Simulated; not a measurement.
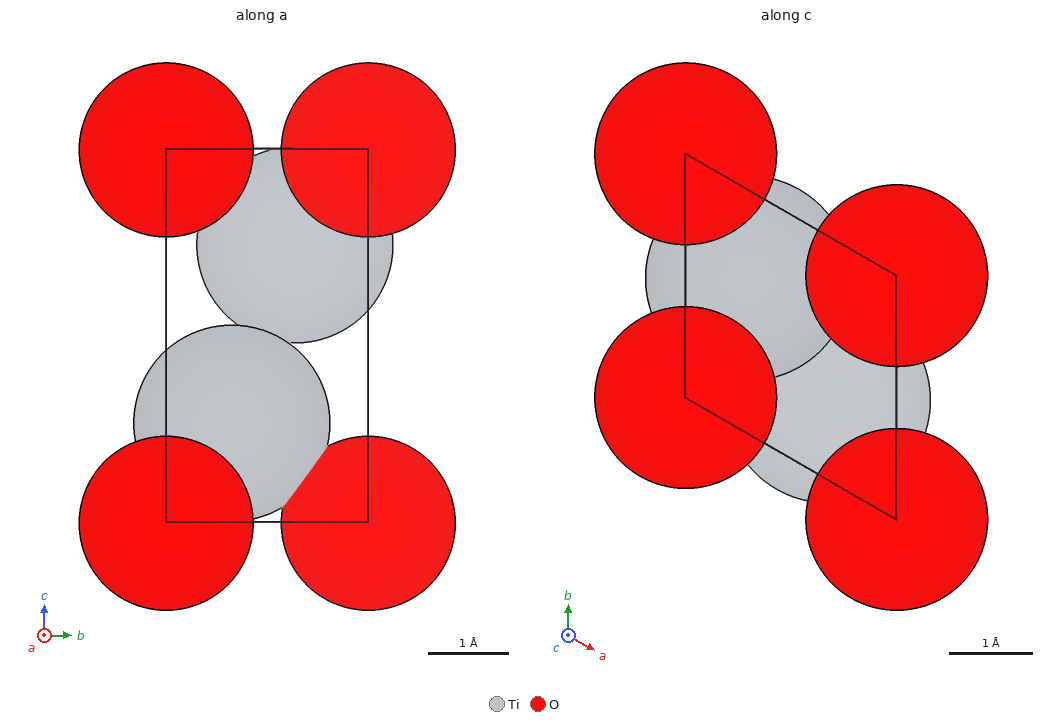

The figure gives a space-filling picture of the atoms, viewed along the a axis and along the c axis. The lines enclose the unit cell; boundary atoms appear with their images.

Ti₂O, a = 2.95 Å, b = 2.95 Å, c = 4.72 Å, α = 90.00°, β = 90.00°, γ = 120.00°.

The numbers come from an electronic-structure code, DFT PBEsol, scalar-relativistic, plane waves, PAW, using plane waves up to 420 eV, a 12×12×8 k-point grid, Gaussian smearing of 0.15 eV, no spin polarisation.

What is the band gap, if any?

No gap: in this calculation bands cross the Fermi level.

What is the pressure at this volume?

The computed pressure is 0.8 GPa (compressed: it would expand).

Origin of the cell: a structure as deposited in the Crystallography Open Database. The cell was then strained or its atoms displaced on purpose. It went into a calculation with the program.

The PBEsol single point behind this (3 atoms in its input) took 35 s of wall time on one thread of Arm Neoverse V1, with a peak memory of 0.65 GiB. The host was shared, and the program was a development build.
